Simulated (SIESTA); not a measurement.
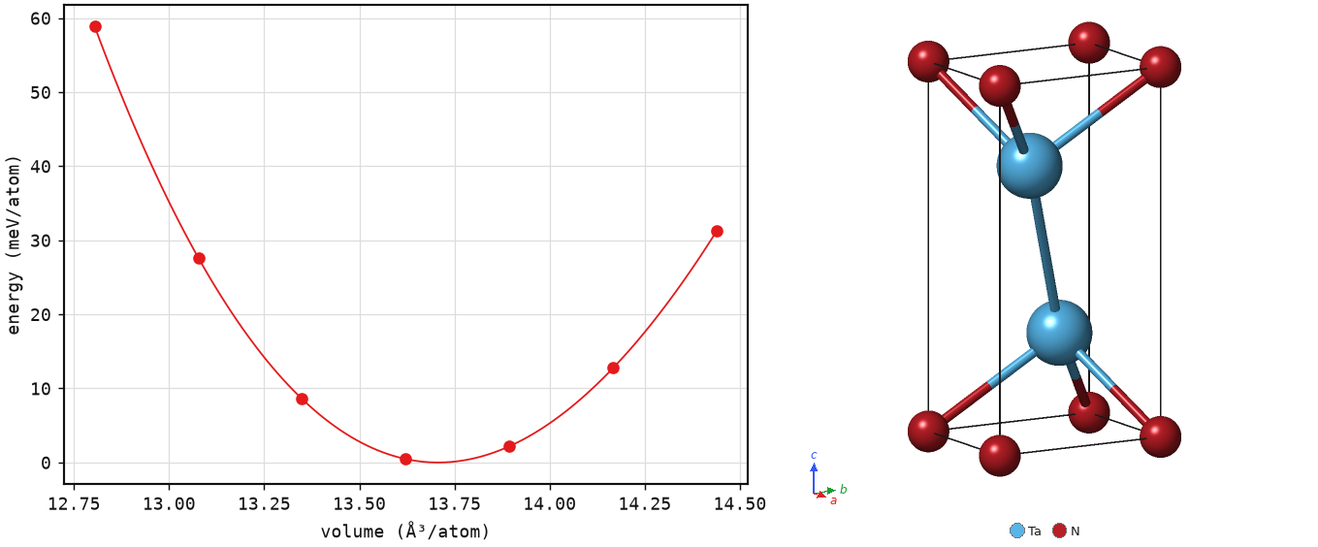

Plotted: energy against volume for Ta₂N, space group P-3m1 (No. 164). The conventional cell is drawn beside the plot.

The given structure:
```cif
data_structure
_symmetry_space_group_name_H-M 'P 1'
_symmetry_Int_Tables_number 1
_cell_length_a 3.1129
_cell_length_b 3.1129
_cell_length_c 4.8698
_cell_angle_alpha 90.000
_cell_angle_beta 90.000
_cell_angle_gamma 120.000
_cell_volume 40.87
loop_
_atom_site_label
_atom_site_type_symbol
_atom_site_fract_x
_atom_site_fract_y
_atom_site_fract_z
_atom_site_occupancy
Ta1 Ta 0.33333 0.66667 0.25471 1
Ta2 Ta 0.66667 0.33333 0.74529 1
N1 N 0.00000 0.00000 0.00000 1
```

Method: DFT in numerical atomic orbitals with pseudopotentials, no spin polarisation; energies at scaled volumes of the given cell, shape and fractions fixed, counted from the fit's minimum, third-order Birch-Murnaghan fit (SIESTA 5.4.2). Level: PBE.

k mesh 10×10×6; occupations Fermi–Dirac; smearing width 0.05 eV; potentials PseudoDojo 0.4 standard, converted to PSML, two zetas on semicore shells; program settings basis DZP, mesh cutoff 800 Ry.

From this curve and the settings, what does the calculation give for the pressure at the same points?

The pressure falls from 22.25 GPa at volume 12.80 Å³/atom to −12.98 GPa at 14.44 Å³/atom, and changes sign near 13.71 Å³/atom.

| volume (Å³/atom) | pressure (GPa) |
| --- | --- |
| 12.80 | 22.25 |
| 13.08 | 14.66 |
| 13.35 | 7.84 |
| 13.62 | 1.82 |
| 13.89 | −3.70 |
| 14.17 | −8.66 |
| 14.44 | −12.98 |

Caveats: mulliken charges mean little with such far-reaching orbitals; short basis over semicore shells; the atomic fractions, and in a volume scan the shape, are frozen while scaling, which makes layered, chain and framework solids too stiff.

A run of the PBE equation of state behind this (3 atoms in its input) needed 37 min on one thread of Intel Xeon at 2.5 GHz (Skylake/Cascade Lake). The host was shared with other jobs.
